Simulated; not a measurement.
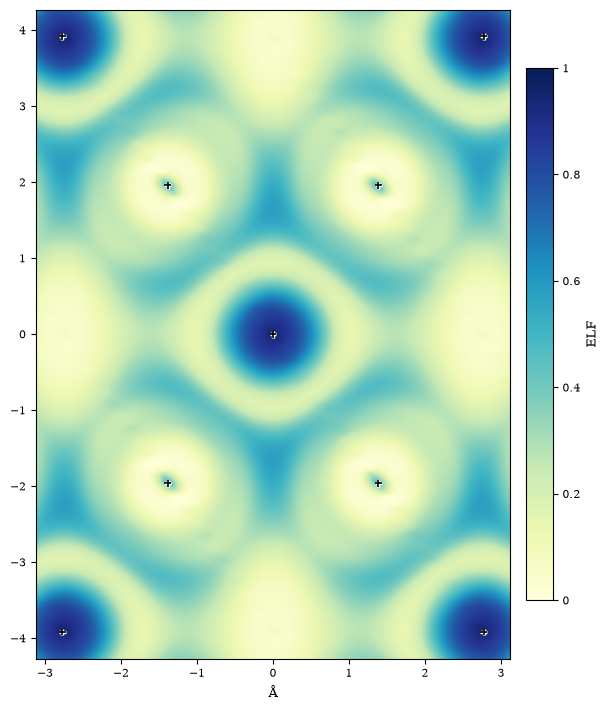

The ELF on a plane through atoms (crosses mark nuclei in the plane).

These are results of DFT r2SCAN, scalar-relativistic, plane waves, PAW, not measurements.

Candidates:
A. GaN, a = 3.19 Å, b = 3.19 Å, c = 4.15 Å, α = 90.00°, β = 90.00°, γ = 90.00°. Space group I-4m2; a structure from a database of computed crystals, not necessarily the ambient phase; changed on purpose from its base cell (strain +0.000 along x and y, -0.080 along z, atoms carried along); computed pressure about 17 GPa in this cell.
B. MnGa4, a = 5.54 Å, b = 5.54 Å, c = 5.54 Å, α = 90.00°, β = 90.00°, γ = 90.00°. Space group Im-3m; a structure from a database of computed crystals, not necessarily the ambient phase; spin-polarised.

Question: Which system is this?

Answer: Candidate B: MnGa4 on the (101̄) plane of the conventional cell, which holds Mn and Ga. Mn–Ga (2.40 Å): the ELF is about 0.40 at the midpoint.

Run times: of two timed runs behind this (r2SCAN single point; inputs of 2 to 5 atoms), the shorter took 14 s of wall time and the longer 2.3 min, on one thread of Intel Xeon at 2.5 GHz (Skylake/Cascade Lake). The hosts were shared with other jobs. The program was a development build.
